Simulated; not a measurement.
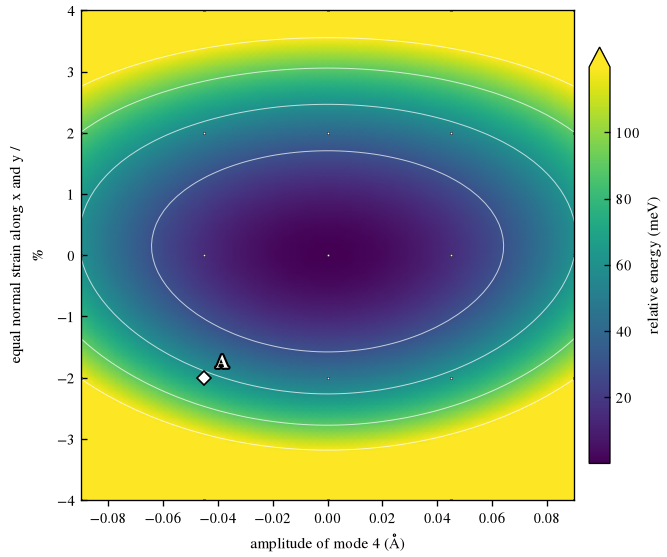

HfN (Fm-3m, No. 225; 2 atoms in the cell). The energy is mapped over a normal mode and a strain (zone-centre modes of the 2-atom cell of this scan) (x, y and z along the cube axes). First axis: amplitude of mode 4 (515 cm⁻¹), largest displacement in the unstrained cell. Second axis: equal normal strain along x and y. Nothing is relaxed (the pattern is fixed in fractional coordinates). The scan uses a 5 × 5 grid; 15 points were computed and 10 follow by symmetry. Points are written as (first, second). All energies are given in meV per cell relative to the lowest grid point. Method: DFT LDA, scalar-relativistic, plane waves, PAW. Settings: cutoff 520 eV, k-mesh 18×18×18, gaussian smearing 0.15 eV, no spin polarisation.

In the figure: a smooth colour map with a few white contour lines, dots at the grid points, one colour for all values above the top of the scale, the point A. Between grid points the surface is interpolated.

Question: Which way does the force act at A, and how strong is it?

Answer: A, at (−0.045 Å, −2 %), is not a stationary point. The computed force is 800 meV for each Å towards larger values of the first coordinate and 50 meV for each 1 % towards larger values of the second coordinate.

PAW datasets: the set soft_1.

The run behind this (2 atoms in its input) needed 16 min of wall time on one thread of Arm Neoverse N1. Launch command: `dft run input.yaml --threads 1 --pin off --max-ram 2048MiB --backend cpu --events-out ev --progress --plain --runs-dir out`. The host was shared, so the time is rough. The program was a development build.
